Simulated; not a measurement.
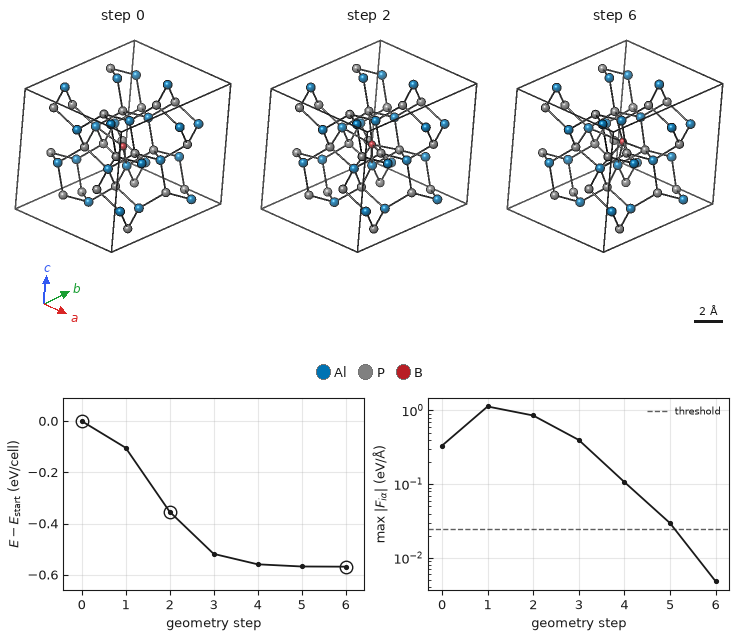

Frames of a relaxation of a defect cell of composition Al$_{24}$BP$_{24}$, marked on the history of the run. Style: ball-and-stick. Shown: the cell of the calculation (origin shifted), from a free direction.

Case: B interstitial, charge +0, atoms relaxed at the host's cell.

The calculation used an electronic-structure code, DFT PBE, scalar-relativistic, plane waves, PAW. (plane-wave cutoff 420 eV; k-point mesh 2 × 2 × 2; occupations gaussian; smearing width 0.01 eV; mesh shifted by (0.5, 0.5, 0.5); collinear spin; atoms relaxed in a fixed cell; force threshold 0.025 eV/Å; at most 45 steps)

> What happens along the run?

The B atom moves most: 0.70 Å along [1 1 1]. By element the largest moves are B 0.70 Å, Al 0.12 Å, P 0.06 Å. The cell stays as it was. Among the contacts that change: B–P 2.571 → 2.262 Å, Al–B 2.517 → 2.808 Å, Al–P 2.382 → 2.463 Å, Al–P 2.382 → 2.436 Å. Among the angles between lasting bonds that change: Al–P–Al 109.4° → 102.3°, P–Al–P 109.4° → 105.2°, P–Al–P 109.4° → 113.3°. The energy falls by 0.568 eV per cell of the calculation in 6 geometry steps. Largest force component: 0.33 eV/Å at the start, 0.0048 eV/Å at the end. The run may lie on a higher electronic state than the lowest, so the end point isn't shown to be the ground-state structure. From step 0 to 2: the B atom moves most (0.27 Å), energy −0.354 eV per cell of the calculation. From step 2 to 6: the B atom moves most (0.42 Å), energy −0.214 eV per cell of the calculation.

Time and hardware: the PBE relaxation behind this (49 atoms in its input) needed 14 min (wall time) on 4 threads of Arm Neoverse N1, with a peak memory of 3.5 GiB. The command was `dft run input.yaml --threads 4 --pin off --max-ram 8192MiB --backend cpu --events-out ev --progress --plain --runs-dir out`. The machine was shared, and the program was a development build.
